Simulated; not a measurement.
**TaN: density, localisation and related maps**

```xyz
4
Lattice="0.0000 -2.2081 -2.2081 0.0000 2.2081 -2.2081 4.4162 0.0000 0.0000" Properties=species:S:1:pos:R:3 pbc="T T T"
Ta    3.3830    1.1041   -1.1041
Ta    1.0333   -1.1041   -1.1041
N     1.2641    1.1041   -1.1041
N     3.1522   -1.1041   -1.1041
```

Space group P4/nmm; not relaxed (largest force 1.3 eV/Å); PAW files of the earlier set (soft_1).

The calculation used DFT PBE, scalar-relativistic, plane waves, PAW.

The density is the valence pseudo-density of a PAW calculation; it isn't the true density close to the nuclei.

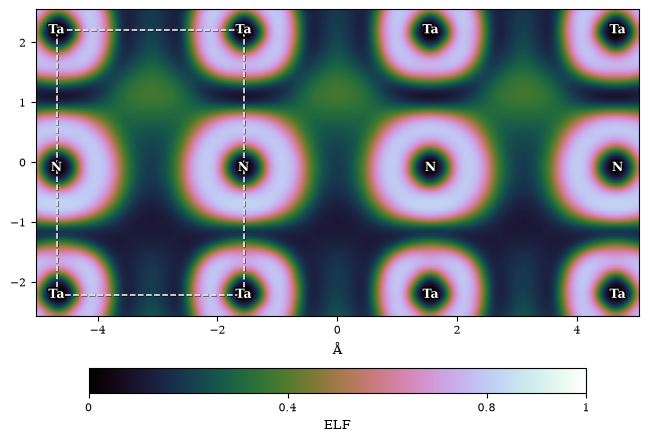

Figure 1. ELF on the (100) plane of the conventional cell.

### Interpret the plot.

The section cuts through Ta and N sites.
Ta–N (2.12 Å): the ELF peaks at about 0.80 in the valence shell of N, 0.6 Å from its nucleus, and drops to about 0.20 between the two atoms (no localised pair shows between them).
Ta–N (2.30 Å): the ELF peaks at about 0.80 in the valence shell of N, 0.7 Å from its nucleus, and is about 0.10 at the midpoint (no shared electron pair shows on this line).
Ta–Ta (3.12 Å): the ELF is about 0.20 at the midpoint; no localised pair shows between them.
The features right at Ta lie inside the PAW spheres, where the map follows smoothed inner orbitals and isn't to be read closely.

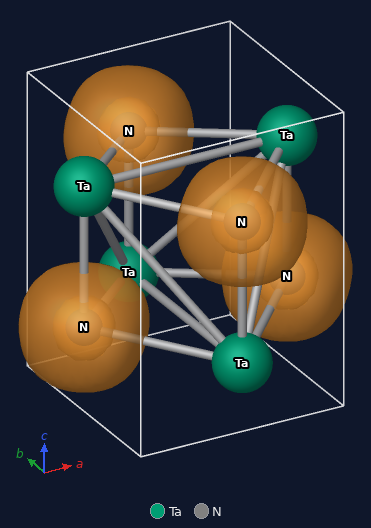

Figure 2. Isosurface of the ELF at 0.65 (orange), seen at an oblique angle. Core shells and regions of very low density are left out. Sticks mark near contacts.

### Identify the bonds, lone pairs and shells in this picture.

At this value the surface marks out two regions wrapped around N (the valence shell of each), counted in one cell of 4 atoms. Any copies at cell faces, edges or corners count once.


 Ta–Ta (3.02 Å): the ELF is about 0.30 at the midpoint (no shared electron pair shows on this line).

### Does the calculation make it a metal, or give it a gap?

It has no gap at the Fermi level in this calculation; for some compounds with open d or f shells that is a failure of the functional, or of the magnetic order tried, and not a property.

Cost: the PBE single point behind this (4 atoms in its input) took 16 s on 2 threads of Arm Neoverse N1, with a peak memory of 0.47 GiB. The command was `dft run input.yaml --threads 2 --pin off --max-ram 4096MiB --backend cpu --events-out ev --progress --plain --runs-dir out`. The host was shared, and the program was a development build.
